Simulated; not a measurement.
System: Ta.

Input file:

```
crystal:
  lattice:
    - [2.9003720726, 0.0, 0.0]
    - [-1.4501860363, 2.5117958953, 0.0]
    - [0.0, 0.0, 5.166274]
  atoms:
    - { symbol: Ta, position: [0.3333333333, 0.6666666667, 0.25] }
    - { symbol: Ta, position: [0.6666666667, 0.3333333333, 0.75] }
hamiltonian:
  xc:
    exchange: hjs_pbesol
    correlation: pbesol
    exx: { coeff: 0.25, omega: 0.207 }
  pseudopotentials: { kind: paw }
kpoints:
  mp_grid: { grid: [6, 6, 3] }
scf:
  occupations: { method: fermi_dirac, width: 0.05 }
output:
  forces: true
  stress: true
  eigenvalues: true
  write_density: true
  write_potential: true
  elf: true
  volumetric_format: npy
relax:
  f_tol: 0.01
  max_steps: 40
  cell: { stress_tol: 0.05 }
```

Below, planes, directions and counts refer to the conventional cell (a = 2.86 Å, b = 2.86 Å, c = 5.09 Å, α = 90.00°, β = 90.00°, γ = 120.00°).

The fields are those of the run's last geometry, not of the input's.

Space group P6₃/mmc; a structure from a database of computed crystals, not necessarily the ambient phase.

All numbers below come from an electronic-structure code, Kohn-Sham DFT of a periodic cell, HSEsol, built-in PAW.

Question: Predict the valence pseudo-density and electron localisation function between the atoms.

Answer: Ta–Ta (2.86 Å): ρ is about 0.32 e/Å³ halfway; the ELF is about 0.30 at the midpoint.

Question: Does the calculation make it a metal, or give it a gap?

Answer: It has no gap at the Fermi level at this level of theory.

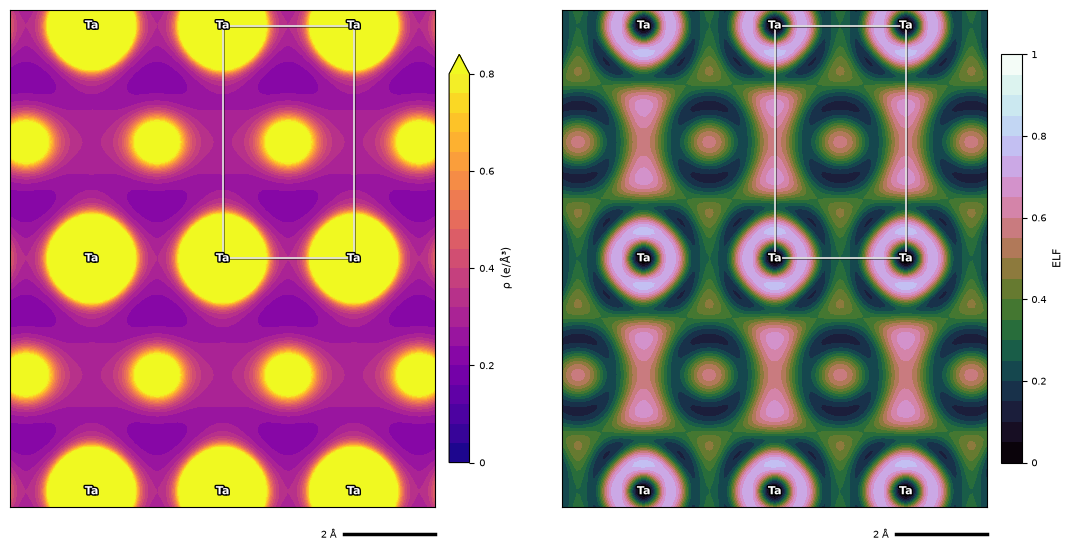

Computed valence pseudo-density and electron localisation function on the (100) plane of the conventional cell, in this order. Atoms just off the plane (Ta, 0.8 Å away) can leave unmarked features too.

The density is the valence pseudo-density of a PAW calculation; it isn't the true density close to the nuclei.

Time and hardware: the HSEsol cell relaxation behind this (2 atoms in its input) took 40 s (wall time) on one NVIDIA H100 GPU, with 2 threads of AMD EPYC 7R13 (Zen 3). The host was shared, so the time is rough. The program was a development build.
